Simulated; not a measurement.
Geometry relaxation of Al$_{6}$N (part 2 of 2)

The same run, continued: Al$_{6}$N (slab, 14 atoms in the cell); DFT PBE, scalar-relativistic, plane waves, PAW, PAW set soft_1, no spin polarisation; cutoff 420 eV, 6×6×1 k-mesh, Gaussian smearing of 0.1 eV. The structure derives from an entry of the Crystallography Open Database. The input holds or restrains some coordinates.

Geometry of the input (Å; fractional positions):
```
5.7135  0.0000  0.0000
-2.8568  4.9481  0.0000
0.0000  0.0000  21.2014
Al 0.3333  0.1667  0.1887
Al 0.3333  0.6667  0.1887
Al 0.8333  0.1667  0.1887
Al 0.8333  0.6667  0.1887
Al 0.1667  0.3333  0.2972
Al 0.1667  0.8333  0.2972
Al 0.6667  0.3333  0.2972
Al 0.6667  0.8333  0.2972
Al 0.0000  0.0000  0.4057
Al -0.0000  0.5000  0.4057
Al 0.5000  0.0000  0.4057
Al 0.5000  0.5000  0.4057
N  0.0833  0.3333  0.5246
N  0.0833  0.3333  0.5764
```

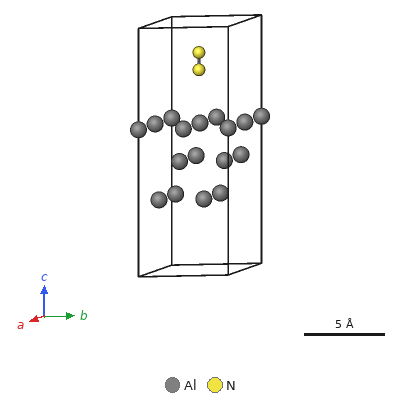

**Figure 1.** The geometry at step 4 of the log (ball-and-stick view of the cell of the calculation, with the vacuum cut short, seen slightly off an axis).

## The program's output, continued
```
relax step   8: F+E_penalty+E_count = -7215.25229758 eV  Δ(F+E_penalty+E_count) = -3.412e-3 eV  max|allowed force component| = 2.374e-2 eV/Å  Δτ_max = 0.1853 Å  (10 SCF iters, accepted)
efield: sawtooth ramp at fractional position 0.8626 (handed on by an earlier solve), width 0.0400; the density the first Hamiltonian is built on has a dipole p = -0.004 e·Å; the dipole correction subtracts the counter field D = -1.21e-3 V/Å, which shifts the + side's vacuum level by +0.03 eV against the − side's; the planar-averaged density in the ramp window peaks in size at 2.6e-6 e/Å³
preconditioner: auto → LDOS  [metal: Δε(μ)=0.067 eV  Ē_g=6.768 eV  σ=0.100 eV  W_gap=0.36  n_scr=66 (ndim 8)  ℏωp=10.1 eV  f_vac=0.477  D(μ)=6.25/eV (n_scr^D=26)  β→1.0]
SCF 9 converged in 8 iterations: F = -7215.253200 eV  dr2 = 2.05e-8
relax step   9: F+E_penalty+E_count = -7215.25320037 eV  Δ(F+E_penalty+E_count) = -9.028e-4 eV  max|allowed force component| = 2.459e-3 eV/Å  Δτ_max = 0.1244 Å  (8 SCF iters, accepted)
SCF iter   1: F=—  HF=-7215.260429 eV  |F-HF|=—  |Δ(HF+E_count)|=         —  Δρ=8.20e-3  dr2=8.45e-2  ethr=1.85e-3  p=-0.004 e·Å  D=-1.09e-3 V/Å  ΔV_dip=0.02 eV  dr2_dipole=1.78e-4  V_vac-E_F(+/−)=3.94/3.92 eV  ⟨swp⟩=2.7  Hψ=1988  notcnv=0  defer=6
efield: sawtooth ramp at fractional position 0.8626 (handed on by an earlier solve), width 0.0400; the density the first Hamiltonian is built on has a dipole p = -0.004 e·Å; the dipole correction subtracts the counter field D = -1.09e-3 V/Å, which shifts the + side's vacuum level by +0.02 eV against the − side's; the planar-averaged density in the ramp window peaks in size at 2.8e-6 e/Å³
preconditioner: auto → LDOS  [metal: Δε(μ)=0.067 eV  Ē_g=6.765 eV  σ=0.100 eV  W_gap=0.36  n_scr=66 (ndim 8)  ℏωp=10.1 eV  f_vac=0.477  D(μ)=6.24/eV (n_scr^D=26)  β→1.0]
SCF iter   2: F=—  HF=-7215.299151 eV  |F-HF|=—  |Δ(HF+E_count)|=   3.87e-2  Δρ=6.03e-3  dr2=2.36e-1  ethr=1.84e-4  p=-0.039 e·Å  D=-1.17e-2 V/Å  ΔV_dip=0.25 eV  dr2_dipole=6.11e-3  V_vac-E_F(+/−)=4.16/3.91 eV  ⟨swp⟩=2.0  Hψ=1459  notcnv=0  defer=22
SCF iter   3: F=—  HF=-7215.301482 eV  |F-HF|=—  |Δ(HF+E_count)|=   2.33e-3  Δρ=5.86e-3  dr2=2.49e-1  ethr=1.84e-4  p=0.030 e·Å  D=8.99e-3 V/Å  ΔV_dip=-0.19 eV  dr2_dipole=3.44e-3  V_vac-E_F(+/−)=3.72/3.91 eV  ⟨swp⟩=2.3  Hψ=1190  notcnv=0  defer=22
SCF iter   4: F=—  HF=-7215.261692 eV  |F-HF|=—  |Δ(HF+E_count)|=   3.98e-2  Δρ=2.47e-3  dr2=4.34e-2  ethr=1.84e-4  p=0.010 e·Å  D=3.10e-3 V/Å  ΔV_dip=-0.07 eV  dr2_dipole=5.96e-4  V_vac-E_F(+/−)=3.85/3.91 eV  ⟨swp⟩=2.0  Hψ=1437  notcnv=0  defer=19
SCF iter   5: F=—  HF=-7215.253689 eV  |F-HF|=—  |Δ(HF+E_count)|=   8.00e-3  Δρ=5.24e-4  dr2=1.99e-3  ethr=9.44e-5  p=-0.001 e·Å  D=-1.53e-4 V/Å  ΔV_dip=0.00 eV  dr2_dipole=1.97e-5  V_vac-E_F(+/−)=3.92/3.92 eV  ⟨swp⟩=2.0  Hψ=805  notcnv=0  defer=19
SCF iter   6: F=—  HF=-7215.253312 eV  |F-HF|=—  |Δ(HF+E_count)|=   3.77e-4  Δρ=5.55e-5  dr2=2.31e-5  ethr=4.32e-6  p=-0.003 e·Å  D=-9.45e-4 V/Å  ΔV_dip=0.02 eV  dr2_dipole=3.23e-8  V_vac-E_F(+/−)=3.94/3.92 eV  ⟨swp⟩=2.0  Hψ=805  notcnv=0  defer=19
SCF iter   7: F=—  HF=-7215.253378 eV  |F-HF|=—  |Δ(HF+E_count)|=   6.54e-5  Δρ=4.98e-6  dr2=3.08e-7  ethr=5.02e-8  p=-0.003 e·Å  D=-1.03e-3 V/Å  ΔV_dip=0.02 eV  dr2_dipole=2.69e-8  V_vac-E_F(+/−)=3.94/3.92 eV  ⟨swp⟩=2.0  Hψ=835  notcnv=0  defer=19
SCF iter   8: F=-7215.253378 eV  HF=-7215.253378 eV  |F-HF|=3.27e-10  |Δ(HF+E_count)|=   3.69e-8  Δρ=8.63e-7  dr2=5.72e-9  ethr=2.17e-10  p=-0.003 e·Å  D=-1.03e-3 V/Å  ΔV_dip=0.02 eV  dr2_dipole=4.30e-11  V_vac-E_F(+/−)=3.94/3.92 eV  ⟨swp⟩=12.3  Hψ=4115  notcnv=0
SCF 10 converged in 8 iterations: F = -7215.253378 eV  dr2 = 5.72e-9
relax step  10: F+E_penalty+E_count = -7215.25337768 eV  Δ(F+E_penalty+E_count) = -1.773e-4 eV  max|allowed force component| = 3.433e-3 eV/Å  Δτ_max = 0.0734 Å  (8 SCF iters, accepted)
SCF converged after 8 iterations
Free energy (F): -7215.253378 eV
Harris-Foulkes:  -7215.253378 eV  (|F-HF|=3.27e-10)
Internal energy: -7215.222171 eV  (E = F + TS)
E sigma→0 (E₀):  -7215.237774 eV
Entropy (-TS):   -0.031207 eV (-2.229 meV/atom)
Fermi energy:    0.394804 eV
Dipole field:    D = -0.001027 V/Å  (p = -0.003400 e·Å, saw-weighted, corrected)
Work function:   Φ+ = 3.9373 eV   Φ− = 3.9155 eV
Levels:          The Fermi level and band energies are counted from a zero that moves with the ramp; work functions are not
--- Per-component energies (eV) ---
  E_band       = -241.339072
  E_kinetic    = 503.258506
  E_local      = -6344.256770  (includes V_loc(G=0)·N_el)
  E_nonlocal   = 196.078629
  E_hartree    = 2984.423409
  E_xc         = -557.845782
  E_vxc        = -482.337788  (∫ρ·V_xc dr)
  E_paw        = -5888.979203  (= ΣΔE_a)
  E_vpaw       = -82.918842  (= ΣTr[D̂ρ^β])
  E_aug_tail   = 0.001610  (compensation charges beyond the density's cutoff)
  E_efield     = 0.000002  (sawtooth field / dipole correction)
  E_vefield    = -0.014506  (∫n·V_field dr)
  E_ewald      = 1892.097427
  E_smearing   = -0.031207  (= −TS)
  E_closure    = 0.000000  (closes the sum)
  Σ components = -7215.253378   (vs F -7215.253378, Δ=0.00e0)
--- Forces (eV/Å), atoms counted from 1 ---
  atom   1  Al    -0.00067395     0.00033771     0.00301674
  atom   2  Al    -0.00036898    -0.00120477     0.00263813
  atom   3  Al     0.00109753     0.00108146     0.00232196
  atom   4  Al    -0.00004138    -0.00017986     0.00258838
  atom   5  Al    -0.00157980     0.00006952    -0.00398576
  atom   6  Al    -0.00109915    -0.00149120     0.00126497
  atom   7  Al     0.00132576     0.00104450     0.00021588
  atom   8  Al     0.00058603     0.00036040    -0.00001967
  atom   9  Al    -0.00147620     0.00303736    -0.00264436
  atom  10  Al     0.00230312    -0.00241314    -0.00232259
  atom  11  Al     0.00239687     0.00020913    -0.00164368
  atom  12  Al    -0.00275165    -0.00106280    -0.00241985
  atom  13  N      0.00051534     0.00029924    -0.00240657
  atom  14  N     -0.00023314    -0.00008849     0.00343293
  max |Σ_I F_I| component: 3.65e-5 eV/Å
--- Band table (eV; the first three rows and the last of 20) ---
  k-point 0: bands = ["-23.9710", "-10.1697", "-9.3275", "-8.4629", "-7.4005", "-7.4002", "-6.0941", "-5.7528", "-4.2976", "-4.2968", "-4.2967", "-4.2658", "-4.2658", "-4.2649", "-2.8864", "-2.8864", "-2.8847", "-2.6520", "-2.3420", "-2.3409", "-2.3405", "0.0073", "0.0081", "0.0089", "0.2429", "0.2430", "0.2468", "0.9173", "2.2002", "2.2028", "2.9872", "3.0010", "3.0052", "3.0355", "3.0376", "3.0427", "3.3326"]
  k-point 1: bands = ["-23.9709", "-10.0026", "-9.3267", "-8.2971", "-7.4044", "-7.4013", "-6.0884", "-6.0488", "-5.5911", "-5.0810", "-5.0809", "-4.3852", "-3.4439", "-3.4433", "-3.1793", "-3.1792", "-2.4951", "-2.3386", "-1.5886", "-1.5223", "-1.5219", "-0.5992", "-0.5978", "-0.4428", "1.0691", "1.1788", "1.1809", "1.2746", "2.1418", "2.1460", "2.2016", "2.2718", "2.3226", "3.4778", "3.8817", "4.0225", "4.0253"]
  k-point 2: bands = ["-23.9708", "-9.5026", "-9.3248", "-7.8009", "-7.5188", "-7.4124", "-7.4032", "-6.0784", "-5.8327", "-5.5641", "-5.5639", "-5.1006", "-3.9062", "-3.9057", "-3.1647", "-2.0250", "-1.8737", "-1.8732", "-1.1267", "-1.1256", "-0.2478", "0.0118", "0.0122", "0.3033", "1.5127", "1.5799", "1.5915", "1.8315", "2.0534", "2.0822", "2.1502", "2.2364", "2.7611", "2.7636", "3.5476", "3.8329", "3.8357"]
  k-point 19: bands = ["-23.9708", "-9.3247", "-8.6726", "-8.6718", "-7.4167", "-7.4040", "-6.9781", "-6.9778", "-6.0717", "-5.7257", "-5.7254", "-4.2886", "-4.2823", "-4.0634", "-4.0628", "-1.5064", "-1.5049", "-1.2514", "-1.2381", "-0.0986", "-0.0985", "0.1760", "0.1763", "1.3311", "1.3329", "1.6929", "1.7108", "1.9495", "2.0365", "2.0409", "2.1419", "2.2156", "2.2721", "3.0638", "3.0687", "4.2783", "4.2795"]
--- Relaxed structure (10 steps of the walk, 10 accepted, 0 SCFs on fresh bases) ---
  F+E_penalty+E_count = -7215.25337768 eV   max|allowed force component| = 3.433e-3 eV/Å
  atoms:
    - { symbol: Al, position: [0.3333333333, 0.16666666669999997, 0.18866698019999997] }
    - { symbol: Al, position: [0.3333333333, 0.6666666666999999, 0.18866698019999997] }
    - { symbol: Al, position: [0.8333333332999999, 0.16666666669999997, 0.18866698019999997] }
    - { symbol: Al, position: [0.8333333333000001, 0.6666666666999999, 0.18866698019999997] }
    - { symbol: Al, position: [0.16666666669999997, 0.3333333332999999, 0.29718444669999994] }
    - { symbol: Al, position: [0.16666666669999997, 0.8333333333, 0.29718444669999994] }
    - { symbol: Al, position: [0.6666666666999999, 0.3333333332999999, 0.29718444669999994] }
    - { symbol: Al, position: [0.6666666666999999, 0.8333333333, 0.29718444669999994] }
    - { symbol: Al, position: [0.0, 0.0, 0.4056990124] }
    - { symbol: Al, position: [-2.7755575615628914e-17, 0.5, 0.4056990124] }
    - { symbol: Al, position: [0.5, 0.0, 0.4056990124] }
    - { symbol: Al, position: [0.5, 0.5, 0.4056990124] }
    - { symbol: N, position: [0.08333333329999998, 0.3333333332999999, 0.597226868157394] }
    - { symbol: N, position: [0.08333333329999998, 0.3333333332999999, 0.6492182120892401] }
```

## Trajectory as extended XYZ (Å, eV, eV/Å), 7 of the 10 frames kept, from step=1 to step=10
```
14
Lattice="5.7135 0.0000 0.0000 -2.8568 4.9481 0.0000 0.0000 0.0000 21.2014" Properties=species:S:1:pos:R:3:forces:R:3 step=1 energy=-7214.99905
Al    1.4284    0.8247    4.0000    0.0351  -0.0162  -0.0246
Al    0.0000    3.2987    4.0000    0.0010   0.0236  -0.0359
Al    4.2851    0.8247    4.0000   -0.0157  -0.0027  -0.0392
Al    2.8568    3.2987    4.0000   -0.0221  -0.0038  -0.0347
Al    0.0000    1.6494    6.3007   -0.0199   0.0002  -0.0282
Al   -1.4284    4.1234    6.3007   -0.0363  -0.0180   0.0061
Al    2.8568    1.6494    6.3007   -0.0062   0.0302  -0.0132
Al    1.4284    4.1234    6.3007    0.0142  -0.0117  -0.0152
Al    0.0000    0.0000    8.6014    0.0211  -0.0655  -0.1397
Al   -1.4284    2.4740    8.6014   -0.0384   0.0369  -0.1526
Al    2.8568    0.0000    8.6014    0.0427  -0.0095   0.0071
Al    1.4284    2.4740    8.6014    0.0344   0.0086  -0.0930
N    -0.4761    1.6494   11.1214    0.0036   0.0334  -0.7180
N    -0.4761    1.6494   12.2214   -0.0121  -0.0057   1.2816
14
Lattice="5.7135 0.0000 0.0000 -2.8568 4.9481 0.0000 0.0000 0.0000 21.2014" Properties=species:S:1:pos:R:3:forces:R:3 step=3 energy=-7215.15718
Al    1.4284    0.8247    4.0000    0.0077  -0.0034  -0.0088
Al    0.0000    3.2987    4.0000   -0.0009   0.0021  -0.0136
Al    4.2851    0.8247    4.0000    0.0002   0.0036  -0.0161
Al    2.8568    3.2987    4.0000   -0.0072  -0.0018  -0.0131
Al    0.0000    1.6494    6.3007   -0.0125   0.0003  -0.0298
Al   -1.4284    4.1234    6.3007   -0.0160  -0.0116   0.0067
Al    2.8568    1.6494    6.3007    0.0031   0.0133  -0.0039
Al    1.4284    4.1234    6.3007    0.0060  -0.0021  -0.0055
Al    0.0000    0.0000    8.6014    0.0021  -0.0146  -0.0671
Al   -1.4284    2.4740    8.6014   -0.0114   0.0087  -0.0886
Al    2.8568    0.0000    8.6014    0.0232  -0.0019   0.0083
Al    1.4284    2.4740    8.6014    0.0026  -0.0004  -0.0388
N    -0.4761    1.6494   11.5010    0.0107   0.0091   0.4579
N    -0.4761    1.6494   12.6075   -0.0074  -0.0013  -0.1879
14
Lattice="5.7135 0.0000 0.0000 -2.8568 4.9481 0.0000 0.0000 0.0000 21.2014" Properties=species:S:1:pos:R:3:forces:R:3 step=4 energy=-7215.19992
Al    1.4284    0.8247    4.0000    0.0027  -0.0011  -0.0041
Al    0.0000    3.2987    4.0000   -0.0011  -0.0010  -0.0072
Al    4.2851    0.8247    4.0000    0.0021   0.0038  -0.0091
Al    2.8568    3.2987    4.0000   -0.0039  -0.0012  -0.0069
Al    0.0000    1.6494    6.3007   -0.0092   0.0003  -0.0236
Al   -1.4284    4.1234    6.3007   -0.0103  -0.0087   0.0058
Al    2.8568    1.6494    6.3007    0.0039   0.0086  -0.0017
Al    1.4284    4.1234    6.3007    0.0040  -0.0004  -0.0029
Al    0.0000    0.0000    8.6014   -0.0010  -0.0043  -0.0435
Al   -1.4284    2.4740    8.6014   -0.0042   0.0022  -0.0601
Al    2.8568    0.0000    8.6014    0.0160  -0.0007   0.0060
Al    1.4284    2.4740    8.6014   -0.0023  -0.0016  -0.0243
N    -0.4761    1.6494   11.6960    0.0077   0.0048   0.0442
N    -0.4761    1.6494   12.7991   -0.0045  -0.0008   0.1281
14
Lattice="5.7135 0.0000 0.0000 -2.8568 4.9481 0.0000 0.0000 0.0000 21.2014" Properties=species:S:1:pos:R:3:forces:R:3 step=5 energy=-7215.22602
Al    1.4284    0.8247    4.0000    0.0005  -0.0001  -0.0011
Al    0.0000    3.2987    4.0000   -0.0010  -0.0021  -0.0031
Al    4.2851    0.8247    4.0000    0.0025   0.0033  -0.0044
Al    2.8568    3.2987    4.0000   -0.0020  -0.0008  -0.0029
Al    0.0000    1.6494    6.3007   -0.0066   0.0002  -0.0175
Al   -1.4284    4.1234    6.3007   -0.0065  -0.0062   0.0045
Al    2.8568    1.6494    6.3007    0.0037   0.0056  -0.0006
Al    1.4284    4.1234    6.3007    0.0027   0.0003  -0.0015
Al    0.0000    0.0000    8.6014   -0.0021   0.0009  -0.0266
Al   -1.4284    2.4740    8.6014   -0.0002  -0.0011  -0.0374
Al    2.8568    0.0000    8.6014    0.0109  -0.0001   0.0036
Al    1.4284    2.4740    8.6014   -0.0041  -0.0019  -0.0148
N    -0.4761    1.6494   11.8907    0.0049   0.0026  -0.0839
N    -0.4761    1.6494   12.9927   -0.0027  -0.0004   0.1861
14
Lattice="5.7135 0.0000 0.0000 -2.8568 4.9481 0.0000 0.0000 0.0000 21.2014" Properties=species:S:1:pos:R:3:forces:R:3 step=7 energy=-7215.24889
Al    1.4284    0.8247    4.0000   -0.0007   0.0004   0.0019
Al    0.0000    3.2987    4.0000   -0.0007  -0.0019   0.0011
Al    4.2851    0.8247    4.0000    0.0019   0.0020   0.0004
Al    2.8568    3.2987    4.0000   -0.0005  -0.0004   0.0011
Al    0.0000    1.6494    6.3007   -0.0033   0.0001  -0.0086
Al   -1.4284    4.1234    6.3007   -0.0027  -0.0031   0.0025
Al    2.8568    1.6494    6.3007    0.0024   0.0024   0.0002
Al    1.4284    4.1234    6.3007    0.0012   0.0005  -0.0003
Al    0.0000    0.0000    8.6014   -0.0021   0.0036  -0.0087
Al   -1.4284    2.4740    8.6014    0.0025  -0.0029  -0.0115
Al    2.8568    0.0000    8.6014    0.0051   0.0002   0.0001
Al    1.4284    2.4740    8.6014   -0.0040  -0.0016  -0.0053
N    -0.4761    1.6494   12.2790    0.0017   0.0008  -0.0227
N    -0.4761    1.6494   13.3813   -0.0008  -0.0002   0.0500
14
Lattice="5.7135 0.0000 0.0000 -2.8568 4.9481 0.0000 0.0000 0.0000 21.2014" Properties=species:S:1:pos:R:3:forces:R:3 step=9 energy=-7215.25320
Al    1.4284    0.8247    4.0000   -0.0007   0.0004   0.0029
Al    0.0000    3.2987    4.0000   -0.0004  -0.0013   0.0024
Al    4.2851    0.8247    4.0000    0.0012   0.0012   0.0021
Al    2.8568    3.2987    4.0000   -0.0001  -0.0002   0.0024
Al    0.0000    1.6494    6.3007   -0.0018   0.0001  -0.0046
Al   -1.4284    4.1234    6.3007   -0.0013  -0.0017   0.0014
Al    2.8568    1.6494    6.3007    0.0015   0.0012   0.0002
Al    1.4284    4.1234    6.3007    0.0007   0.0004  -0.0001
Al    0.0000    0.0000    8.6014   -0.0016   0.0032  -0.0033
Al   -1.4284    2.4740    8.6014    0.0024  -0.0026  -0.0034
Al    2.8568    0.0000    8.6014    0.0028   0.0002  -0.0014
Al    1.4284    2.4740    8.6014   -0.0030  -0.0012  -0.0027
N    -0.4761    1.6494   12.5886    0.0007   0.0004   0.0016
N    -0.4761    1.6494   13.6910   -0.0003  -0.0001   0.0025
14
Lattice="5.7135 0.0000 0.0000 -2.8568 4.9481 0.0000 0.0000 0.0000 21.2014" Properties=species:S:1:pos:R:3:forces:R:3 step=10 energy=-7215.25338
Al    1.4284    0.8247    4.0000   -0.0007   0.0003   0.0030
Al    0.0000    3.2987    4.0000   -0.0004  -0.0012   0.0026
Al    4.2851    0.8247    4.0000    0.0011   0.0011   0.0023
Al    2.8568    3.2987    4.0000    0.0000  -0.0002   0.0026
Al    0.0000    1.6494    6.3007   -0.0016   0.0001  -0.0040
Al   -1.4284    4.1234    6.3007   -0.0011  -0.0015   0.0013
Al    2.8568    1.6494    6.3007    0.0013   0.0010   0.0002
Al    1.4284    4.1234    6.3007    0.0006   0.0004   0.0000
Al    0.0000    0.0000    8.6014   -0.0015   0.0030  -0.0026
Al   -1.4284    2.4740    8.6014    0.0023  -0.0024  -0.0023
Al    2.8568    0.0000    8.6014    0.0024   0.0002  -0.0016
Al    1.4284    2.4740    8.6014   -0.0028  -0.0011  -0.0024
N    -0.4761    1.6494   12.6620    0.0005   0.0003  -0.0024
N    -0.4761    1.6494   13.7643   -0.0002  -0.0001   0.0034
```

## Summary

- outcome: converged under the restraints of the input
- electrons treated: 46
- free energy: −7215.2534 eV
- work function, top face: 3.94 eV
- work function, bottom face: 3.92 eV
- Fermi energy: 0.395 eV
- gap on the k-point mesh: none (metallic)
- final volume: 599.38 Å³
- work function (upper face): 3.94 eV
- largest force (length of the vector) at the end, held atoms and coordinates included: 0.004 eV/Å
- hardware: 1 thread of Intel Xeon (Granite Rapids), 32 GiB of memory available, shared host
- wall time: 3.1 min
- peak memory: 0.87 GiB
